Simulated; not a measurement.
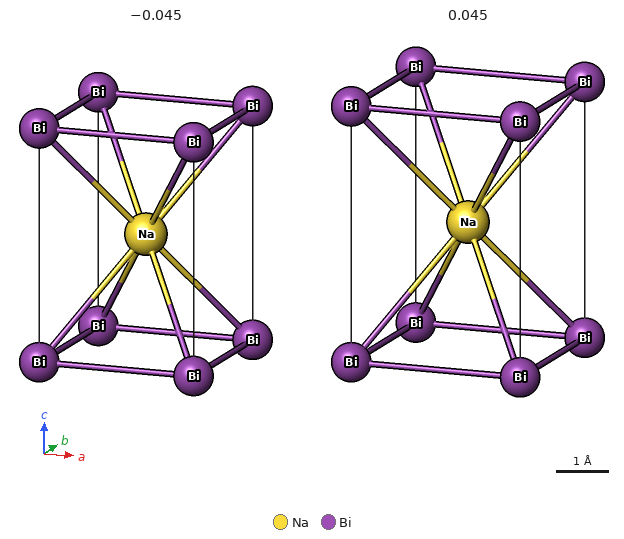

Crystalline NaBi (set up in P4/mmm), under equal strain along all axes (cell held, atoms fixed by symmetry), with energies (extrapolated to zero smearing) counted from the relaxed crystal, which is the row at zero. The picture shows the first and the last member. The picture is a ball-and-stick view of the cell of the calculation, seen slightly off an axis.

Computed with an electronic-structure code: DFT PBEsol, scalar-relativistic, plane waves, PAW. Settings: plane-wave cutoff 420 eV; k-point mesh 12 × 12 × 10; occupations gaussian; smearing width 0.1 eV; no spin polarisation.

```tsv
strain	energy (meV/atom)	a (Å)	c (Å)
−0.045	62.21	3.213	4.676
−0.03	26.23	3.263	4.750
−0.015	6.27	3.314	4.823
0.0	0.00	3.364	4.897
0.015	5.38	3.415	4.970
0.03	?	?	?
0.045	44.43	3.516	5.117
```

**Fill in the missing row.**

A parabola through three neighbouring rows (0.0, 0.015, 0.045) gives, with Lagrange weights, (−0.3333)(0.00) + (1.0000)(5.38) + (0.3333)(44.43) = 20.19 meV/atom. The calculation gives 20.68 meV/atom (a = 3.465 Å, c = 5.044 Å). The estimate is 0.49 meV/atom too low. From the first member to the last: Bi–Na 3.260 → 3.567 Å, Bi–Bi 3.213 → 3.516 Å, Na–Na 3.213 → 3.516 Å.

The whole series:

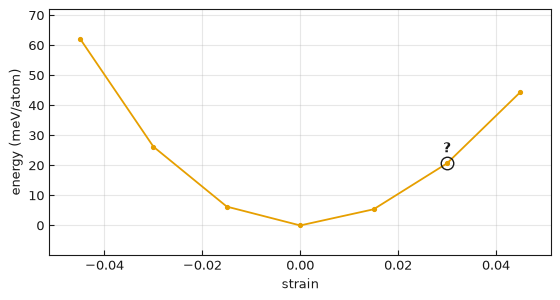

Timing: 7 of the runs behind this (PBEsol single point; inputs of 2 atoms) took 4.5 to 8.4 s of wall time each (median 6.4 s), on one thread (processor not recorded). The program was a development build.
